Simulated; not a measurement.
# What a change does: single-point calculation on MoS2

System: MoS2 (P1, 9 atoms in the cell).
Method of the first run: DFT PBEsol+D3(BJ), scalar-relativistic, plane waves, PAW, PAW set soft_1, no spin polarisation.

The structure derives from an entry of the Crystallography Open Database. Text and figures count atoms from 1; the logs count them from 0 in places.

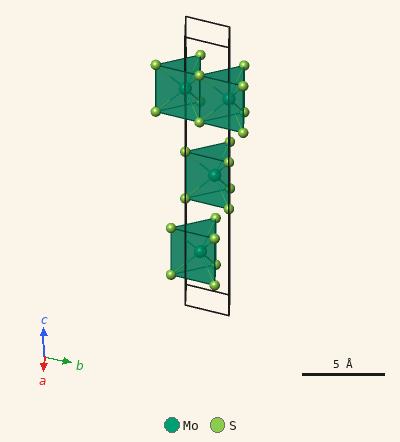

Figure 1. The structure (polyhedral view of the cell of the calculation, set on other vectors, seen at an oblique angle; polyhedra are completed across the faces of the cell). An atom can appear more than once, as a periodic image.

**Input file, the first run**
```yaml
crystal:
  lattice:
    - [-3.1157188068, 0.0, 0.0]
    - [-1.5578594034, -2.6982916378, 0.0]
    - [-0.5192864678, 0.8994305459, 18.357072316]
  atoms:
    - { symbol: Mo, position: [0.6141199872, 0.7192133461, 0.1576400383] }
    - { symbol: Mo, position: [0.7373366356, 0.2626633644, 0.7879900933] }
    - { symbol: Mo, position: [0.1757283114, 0.4909383553, 0.4728150658] }
    - { symbol: S, position: [0.3757121827, 0.9576211506, 0.8728634519] }
    - { symbol: S, position: [0.8141038585, 0.1858961415, 0.5576884244] }
    - { symbol: S, position: [0.2524955344, 0.4141711323, 0.2425133969] }
    - { symbol: S, position: [0.4323416934, 0.9009916399, 0.7029749198] }
    - { symbol: S, position: [0.8707333692, 0.1292666308, 0.3877998923] }
    - { symbol: S, position: [0.3091250451, 0.3575416216, 0.0726248648] }
basis:
  ecutwfc: 420
kpoints:
  mp_grid: { grid: [12, 12, 2] }
hamiltonian:
  xc: pbesol
  pseudopotentials: { kind: paw, paw: { folder: soft_1 } }
  dispersion: d3bj
scf:
  occupations: { method: gaussian, width: 0.05 }
output:
  forces: true
  stress: true
  eigenvalues: true
```

Command:
```bash
dft run input.yaml --threads 2 --pin off --max-ram 4096MiB --backend cpu --events-out ev --progress --plain --runs-dir out
```

Hardware: 2 threads of Arm Neoverse N1, 98 GiB of memory available, shared host.

**Output, shortened to warnings, some set-up lines, iterations and results (the first run)**
```
Warning: [file] the record states the generating functional pbe (its physics header spells it `PBE`), which answers neither for hamiltonian.xc's functional nor for the pbesol family's — results may be inconsistent (PPs are generated against a specific XC)
Warning: [file] the record states the generating functional pbe (its physics header spells it `PBE`), which answers neither for hamiltonian.xc's functional nor for the pbesol family's — results may be inconsistent (PPs are generated against a specific XC)
Basis set: ecut = 420 eV, 2987 PW (Γ), exchange–correlation on 48×48×250 points (8 copies of the dense FFT grid, shifted against one another)
Symmetry: 1 space group operations
k-points: 148 of 288 (time reversal used)
Initial density: superposition of atomic densities (chi_scale 0.1, normalization cell, long waves kept (reshape's long-wave potential 0.10 eV rms))
[...]
SCF iter   1: F=—  HF=-20016.387084 eV  |F-HF|=—  |Δ(HF+E_count)|=         —  Δρ=6.03e-2  dr2=7.23e0  ethr=3.10e-3  ⟨swp⟩=10.8  Hψ=36656  notcnv=0
SCF iter   2: F=—  HF=-20014.557766 eV  |F-HF|=—  |Δ(HF+E_count)|=    1.83e0  Δρ=2.70e-2  dr2=2.57e0  ethr=3.10e-3  ⟨swp⟩=3.8  Hψ=15505  notcnv=0  defer=398
SCF iter   3: F=—  HF=-20014.032751 eV  |F-HF|=—  |Δ(HF+E_count)|=   5.25e-1  Δρ=1.42e-2  dr2=3.86e-1  ethr=3.10e-3  ⟨swp⟩=2.9  Hψ=10872  notcnv=0  defer=250
SCF iter   4: F=—  HF=-20013.926939 eV  |F-HF|=—  |Δ(HF+E_count)|=   1.06e-1  Δρ=3.19e-3  dr2=3.05e-2  ethr=4.95e-4  ⟨swp⟩=2.9  Hψ=12773  notcnv=0  defer=258
SCF iter   5: F=—  HF=-20013.926748 eV  |F-HF|=—  |Δ(HF+E_count)|=   1.91e-4  Δρ=9.09e-4  dr2=2.34e-3  ethr=3.91e-5  ⟨swp⟩=2.1  Hψ=9642  notcnv=0  defer=110
SCF iter   6: F=—  HF=-20013.927897 eV  |F-HF|=—  |Δ(HF+E_count)|=   1.15e-3  Δρ=4.22e-4  dr2=8.59e-4  ethr=2.99e-6  ⟨swp⟩=2.0  Hψ=10734  notcnv=0  defer=110
SCF iter   7: F=—  HF=-20013.927914 eV  |F-HF|=—  |Δ(HF+E_count)|=   1.73e-5  Δρ=2.10e-4  dr2=1.32e-4  ethr=1.10e-6  ⟨swp⟩=2.0  Hψ=9018  notcnv=0  defer=110
SCF iter   8: F=—  HF=-20013.927941 eV  |F-HF|=—  |Δ(HF+E_count)|=   2.69e-5  Δρ=7.93e-5  dr2=2.42e-5  ethr=1.69e-7  ⟨swp⟩=2.2  Hψ=10695  notcnv=0  defer=110
SCF iter   9: F=—  HF=-20013.927714 eV  |F-HF|=—  |Δ(HF+E_count)|=   2.27e-4  Δρ=4.96e-5  dr2=1.08e-5  ethr=3.11e-8  ⟨swp⟩=2.0  Hψ=9652  notcnv=0  defer=110
SCF iter  10: F=—  HF=-20013.927714 eV  |F-HF|=—  |Δ(HF+E_count)|=   5.51e-7  Δρ=8.63e-6  dr2=1.76e-7  ethr=1.38e-8  ⟨swp⟩=2.0  Hψ=9072  notcnv=0  defer=110
SCF iter  11: F=-20013.927714 eV  HF=-20013.927714 eV  |F-HF|=1.20e-8  |Δ(HF+E_count)|=   1.08e-7  Δρ=2.96e-6  dr2=1.98e-8  ethr=1.28e-10  ⟨swp⟩=12.8  Hψ=32544  notcnv=0
SCF 1 converged in 11 iterations: F = -20013.927714 eV  dr2 = 1.98e-8
SCF converged after 11 iterations
Free energy (F): -20013.927714 eV
Harris-Foulkes:  -20013.927714 eV  (|F-HF|=1.20e-8)
Internal energy: -20013.927714 eV  (E = F + TS)
E sigma→0 (E₀):  -20013.927714 eV
Fermi energy:    12.023607 eV
--- Per-component energies (eV) ---
  E_band       = -427.849575
  E_kinetic    = 1910.910099
  E_local      = -6339.317717  (includes V_loc(G=0)·N_el)
  E_nonlocal   = 657.993394
  E_hartree    = 2521.277563
  E_xc         = -1058.748571
  E_vxc        = -1159.895478  (∫ρ·V_xc dr)
  E_paw        = -13016.315123  (= ΣΔE_a)
  E_vpaw       = -540.092567  (= ΣTr[D̂ρ^β])
  E_aug_tail   = 0.000122  (compensation charges beyond the density's cutoff)
  E_ewald      = -4687.272036
  E_disp       = -3.455041  (pairwise vdW)
  E_core_change = 0.999596  (= ΣΔE_core)
  E_smearing   = -0.000000  (= −TS)
  E_closure    = 0.000000  (closes the sum)
  Σ components = -20013.927714   (vs F -20013.927714, Δ=0.00e0)
--- Forces (eV/Å), atoms counted from 1 ---
  atom   1  Mo    -0.00210176    -0.00258400    -0.03403036
  atom   2  Mo     0.00130396     0.00334749    -0.00327308
  atom   3  Mo     0.00000397    -0.00002010     0.01389721
  atom   4  S      0.00709101     0.01044221     0.17559416
  atom   5  S     -0.00003021    -0.00000792    -0.00795423
  atom   6  S     -0.00035480     0.00037762     0.01868270
  atom   7  S     -0.00049574     0.00009959    -0.00661292
  atom   8  S      0.00000363     0.00000341    -0.00538663
  atom   9  S     -0.00541969    -0.01165844    -0.15100342
  max |Σ_I F_I| component: 8.66e-5 eV/Å
--- Stress (GPa, compression-positive) ---
       -0.114213       0.012588      -0.034825
        0.012588      -0.099222      -0.061371
       -0.034825      -0.061371      -0.533106
  P = ⅓ Tr σ = -0.2488 GPa (-2.488 kbar)
```

For the second run the input was changed thus:
```diff
-  ecutwfc: 420
+  ecutwfc: "600 eV"
-  mp_grid: { grid: [12, 12, 2] }
+  mp_grid: { grid: [15, 15, 2] }
```

Predict how the results change.

The free energy of the second run is 0.8 meV per atom lower, the joint effect of these numerical settings. The number of SCF iterations is the same. The irreducible k-points go from 148 to 226. The plane waves at Γ go from 2987 to 5165. On the same kind of shared host the second run took about 2.5 times as long.

**Output, shortened to warnings, some set-up lines, iterations and results (the second run)**
```
Warning: [file] the record states the generating functional pbe (its physics header spells it `PBE`), which answers neither for hamiltonian.xc's functional nor for the pbesol family's — results may be inconsistent (PPs are generated against a specific XC)
Warning: [file] the record states the generating functional pbe (its physics header spells it `PBE`), which answers neither for hamiltonian.xc's functional nor for the pbesol family's — results may be inconsistent (PPs are generated against a specific XC)
Basis set: ecut = 600 eV, 5165 PW (Γ), exchange–correlation on 50×50×300 points (8 copies of the dense FFT grid, shifted against one another)
Symmetry: 1 space group operations
k-points: 226 of 450 (time reversal used)
Initial density: superposition of atomic densities (chi_scale 0.1, normalization cell, long waves kept (reshape's long-wave potential 0.10 eV rms))
[...]
SCF iter   1: F=—  HF=-20016.393442 eV  |F-HF|=—  |Δ(HF+E_count)|=         —  Δρ=6.03e-2  dr2=7.23e0  ethr=3.10e-3  ⟨swp⟩=10.7  Hψ=56113  notcnv=0
SCF iter   2: F=—  HF=-20014.565528 eV  |F-HF|=—  |Δ(HF+E_count)|=    1.83e0  Δρ=2.70e-2  dr2=2.58e0  ethr=3.10e-3  ⟨swp⟩=3.9  Hψ=23704  notcnv=0  defer=597
SCF iter   3: F=—  HF=-20014.040208 eV  |F-HF|=—  |Δ(HF+E_count)|=   5.25e-1  Δρ=1.42e-2  dr2=3.87e-1  ethr=3.10e-3  ⟨swp⟩=2.9  Hψ=16724  notcnv=0  defer=370
SCF iter   4: F=—  HF=-20013.933964 eV  |F-HF|=—  |Δ(HF+E_count)|=   1.06e-1  Δρ=3.19e-3  dr2=3.08e-2  ethr=4.96e-4  ⟨swp⟩=2.9  Hψ=19545  notcnv=0  defer=381
SCF iter   5: F=—  HF=-20013.933748 eV  |F-HF|=—  |Δ(HF+E_count)|=   2.16e-4  Δρ=9.12e-4  dr2=2.35e-3  ethr=3.95e-5  ⟨swp⟩=2.0  Hψ=14656  notcnv=0  defer=155
SCF iter   6: F=—  HF=-20013.934895 eV  |F-HF|=—  |Δ(HF+E_count)|=   1.15e-3  Δρ=4.17e-4  dr2=8.05e-4  ethr=3.02e-6  ⟨swp⟩=2.0  Hψ=16358  notcnv=0  defer=155
SCF iter   7: F=—  HF=-20013.934919 eV  |F-HF|=—  |Δ(HF+E_count)|=   2.43e-5  Δρ=1.98e-4  dr2=1.33e-4  ethr=1.03e-6  ⟨swp⟩=2.0  Hψ=13776  notcnv=0  defer=155
SCF iter   8: F=—  HF=-20013.934941 eV  |F-HF|=—  |Δ(HF+E_count)|=   2.23e-5  Δρ=6.54e-5  dr2=1.79e-5  ethr=1.71e-7  ⟨swp⟩=2.1  Hψ=15161  notcnv=0  defer=155
SCF iter   9: F=—  HF=-20013.934997 eV  |F-HF|=—  |Δ(HF+E_count)|=   5.55e-5  Δρ=4.66e-5  dr2=8.50e-6  ethr=2.30e-8  ⟨swp⟩=2.0  Hψ=14898  notcnv=0  defer=155
SCF iter  10: F=—  HF=-20013.934996 eV  |F-HF|=—  |Δ(HF+E_count)|=   7.29e-7  Δρ=8.56e-6  dr2=1.94e-7  ethr=1.09e-8  ⟨swp⟩=2.0  Hψ=14107  notcnv=0  defer=155
SCF iter  11: F=-20013.934996 eV  HF=-20013.934996 eV  |F-HF|=1.10e-8  |Δ(HF+E_count)|=   9.38e-8  Δρ=2.93e-6  dr2=2.01e-8  ethr=1.28e-10  ⟨swp⟩=12.1  Hψ=49350  notcnv=0
SCF 1 converged in 11 iterations: F = -20013.934996 eV  dr2 = 2.01e-8
SCF converged after 11 iterations
Free energy (F): -20013.934996 eV
Harris-Foulkes:  -20013.934996 eV  (|F-HF|=1.10e-8)
Internal energy: -20013.934996 eV  (E = F + TS)
E sigma→0 (E₀):  -20013.934996 eV
Fermi energy:    12.024336 eV
--- Per-component energies (eV) ---
  E_band       = -427.870517
  E_kinetic    = 1910.976513
  E_local      = -6339.372700  (includes V_loc(G=0)·N_el)
  E_nonlocal   = 657.998554
  E_hartree    = 2521.271235
  E_xc         = -1058.761719
  E_vxc        = -1159.919933  (∫ρ·V_xc dr)
  E_paw        = -13016.319430  (= ΣΔE_a)
  E_vpaw       = -540.092649  (= ΣTr[D̂ρ^β])
  E_aug_tail   = 0.000032  (compensation charges beyond the density's cutoff)
  E_ewald      = -4687.272036
  E_disp       = -3.455041  (pairwise vdW)
  E_core_change = 0.999596  (= ΣΔE_core)
  E_smearing   = -0.000000  (= −TS)
  E_closure    = -0.000000  (closes the sum)
  Σ components = -20013.934996   (vs F -20013.934996, Δ=0.00e0)
--- Forces (eV/Å), atoms counted from 1 ---
  atom   1  Mo    -0.00210341    -0.00258404    -0.03401253
  atom   2  Mo     0.00130192     0.00334695    -0.00325784
  atom   3  Mo     0.00000298    -0.00002095     0.01391388
  atom   4  S      0.00709455     0.01044317     0.17455191
  atom   5  S     -0.00002898    -0.00000965    -0.00878711
  atom   6  S     -0.00035370     0.00037631     0.01783486
  atom   7  S     -0.00049619     0.00010204    -0.00579915
  atom   8  S      0.00000338     0.00000599    -0.00457327
  atom   9  S     -0.00542033    -0.01165993    -0.14995109
  max |Σ_I F_I| component: 8.03e-5 eV/Å
--- Stress (GPa, compression-positive) ---
       -0.122835       0.012658      -0.034820
        0.012658      -0.107774      -0.061383
       -0.034820      -0.061383      -0.544157
  P = ⅓ Tr σ = -0.2583 GPa (-2.583 kbar)
```

**The two runs side by side**

```tsv
quantity	the first run	the second run
outcome	converged	converged
free energy per atom (eV)	−2223.7697	−2223.7706
gap on the mesh (eV)	0.68	0.68
pressure (GPa)	−0.25	−0.26
largest force (eV/Å)	0.176	0.175
SCF iterations	11	11
irreducible k-points	148	226
plane waves at Γ	2987	5165
wall time (shared host)	1.7 min	4.2 min
```

For both runs: Warnings: the PAW datasets were made with another functional.
